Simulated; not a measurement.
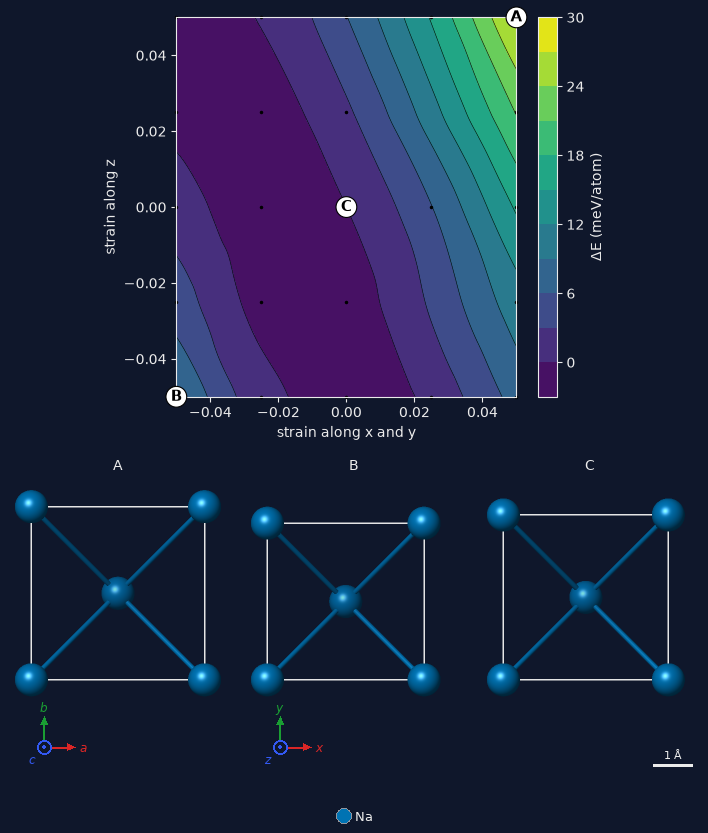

A scan of crystalline Na (Im-3m): the cell is strained equally along x and y and separately along z, with the atoms kept at their fractional coordinates. x, y and z are the Cartesian axes of the input. The map is interpolated between the computed points (dots). The lettered frames are marked on it. Style: ball-and-stick. Shown: the conventional cell (2 times the calculation's cell), along the c axis. Lengths and directions refer to the drawn axes.

Theory: DFT PBEsol, scalar-relativistic, plane waves, PAW. Set-up: plane-wave cutoff 420 eV; k-point mesh 16 × 16 × 16; occupations gaussian; smearing width 0.15 eV; no spin polarisation. Energies (free energies at the smearing named) are counted from the cell as listed in its source, which wasn't relaxed.

### What does the map show?

In pairs of (strain along x and y; strain along z): the lowest computed point lies at (−0.025, 0.000) (−1.7 meV/atom), the highest at (0.050, 0.050) (27.8 meV/atom). The valley is tilted: raising the in-plane strain is made harder by raising the strain along z. Over the ranges scanned the energy rises more along the first axis, the in-plane strain. The pressure runs from −1.1 GPa at (0.050, 0.050) to 1.0 GPa at (−0.050, −0.050). The frames lie at A (0.050, 0.050): 27.8 meV/atom, B (−0.050, −0.050): 9.3 meV/atom, C (0.000, 0.000): 0.0 meV/atom.

The computed points:

Rows: strain along x and y; columns: strain along z; values in meV/atom; a dash marks a point that wasn't computed.

```
        −0.050  −0.025  0.000  0.025  0.050
−0.050     9.3     4.6    1.4   −0.5   −1.3
−0.025     1.2    −1.0   −1.7   −1.3    0.2
 0.000    −1.3    −1.4    0.0    2.5    5.9
 0.025     0.9       –    5.9      –   15.3
 0.050     7.1    10.7   15.4   21.2   27.8
```

Cost: 23 of the runs behind this (PBEsol single point) needed 2.1 to 6.8 s of wall time each (median 5.5 s), on one thread of Arm Neoverse V2 (where recorded). Some hosts were shared, so the times are rough. The program was a development build.
